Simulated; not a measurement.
System: antifluorite-type Ca₂Si, space group Fm-3m (No. 225), 3 atoms in the primitive cell, relaxed with r2SCAN; cubic a = 7.159 Å. Starting point: r2SCAN, built-in PAW set, no spin polarisation, no spin-orbit coupling, 4×4×4 k mesh, 500 eV cutoff, fixed occupations. Many-body step: G0W0 with empty bands 149, screening cutoff 80 eV and frequency treatment contour deformation.

In r2SCAN the smallest gap over these k points is 0.78 eV, with direct gaps of 0.78 eV at X, 1.69 eV at W and 2.83 eV at L.

What does G0W0 give?

Over the k points that were corrected, the smallest gap goes from 0.78 eV in r2SCAN (direct at X) to 1.11 eV in G0W0 (L to X), a change of +0.33 eV (+42 %). Counted from the valence top, the lowest empty level moves by +0.33 eV at X, +0.53 eV at W and +0.66 eV at L; over the 8 points that were corrected the shifts run from +0.33 to +0.87 eV: a spread of 0.54 eV on a mean of 0.59 eV, so one scissor shift doesn't describe this level. Only two empty levels a point were corrected, so a higher one could drop under them. The top filled level also moves against the valence top, by −0.15 eV at W. The quasiparticle weight (renormalisation factor) lies between 0.68 and 0.72 for the top filled and first empty levels.

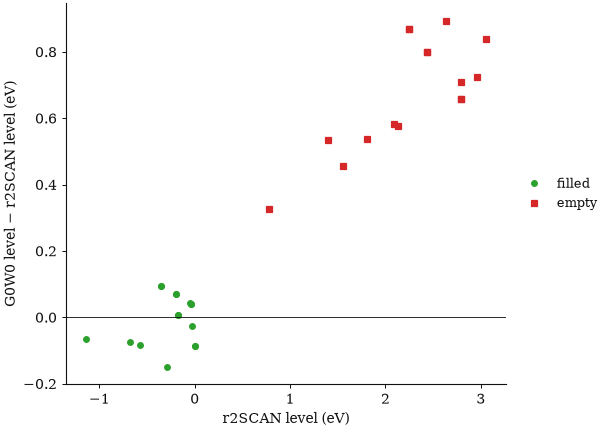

Change of each level from r2SCAN to G0W0 against its r2SCAN energy, both sets counted from their own valence top.

| k point | r2SCAN direct gap (eV) | G0W0 direct gap (eV) |
| --- | --- | --- |
| X | 0.78 | 1.19 |
| W | 1.69 | 2.38 |
| L | 2.83 | 3.45 |

The GW screening of so narrow a gap isn't settled on this k mesh. The k mesh is thin for GW. The PAW data sets were made with another functional. The cell comes from a database of computed structures, and whether it is the stable form of this composition wasn't checked. Bands, cutoffs and mesh are finite, so these values aren't at the basis limit.

The run behind this (3 atoms in its input) took 20 s of wall time on 2 threads of Arm Neoverse V2, with a peak memory of 0.58 GiB. Command: `dft run input.yaml --threads 2 --pin off --max-ram 3686MiB --backend cpu --events-out ev --progress --plain --runs-dir out`. The host was shared, and the program was a development build.
